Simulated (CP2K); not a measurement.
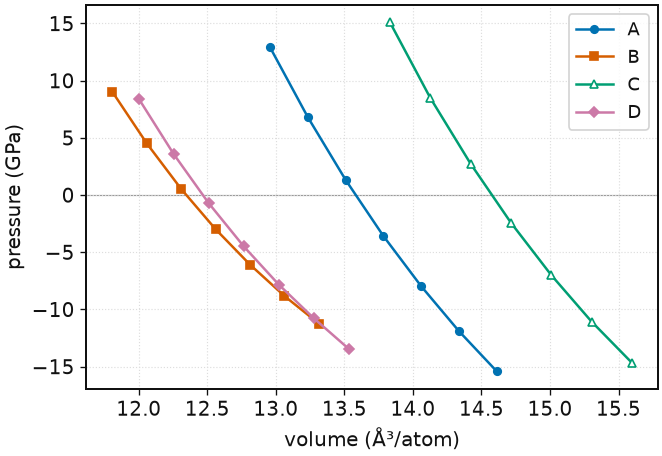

The picture above shows the pressure against volume, with one curve for each compound, for AlPt₃, Cu₃Pd, Cu₃Pt and WO₃ (all in space group Pm-3m (No. 221)). The labels are replaced by letters.

How it was computed, with CP2K 2026.2: DFT in Gaussian orbitals with a plane-wave density, no spin polarisation; energies at scaled volumes of the given cell, shape and fractions fixed, counted from the fit's minimum, third-order Birch-Murnaghan fit. Level: PBEsol.

```json
{"setting": "k mesh", "value": "7×7×7"}
{"setting": "occupations", "value": "Fermi–Dirac"}
{"setting": "potentials", "value": "GTH PBE with UZH TZVP basis"}
```

Which letter stands for which compound?

A: WO3; B: Cu3Pd; C: AlPt3; D: Cu3Pt.

Note: spin-orbit coupling left out, heavy elements (AlPt3, Cu3Pt).

Timing: 4 timed runs behind this (PBEsol equation of state; inputs of 4 atoms) took 4.8 to 13 min of wall time each, on 1 to 2 threads of various AMD EPYC, Arm Neoverse and Intel Xeon processors. The hosts were shared, so the times are rough.
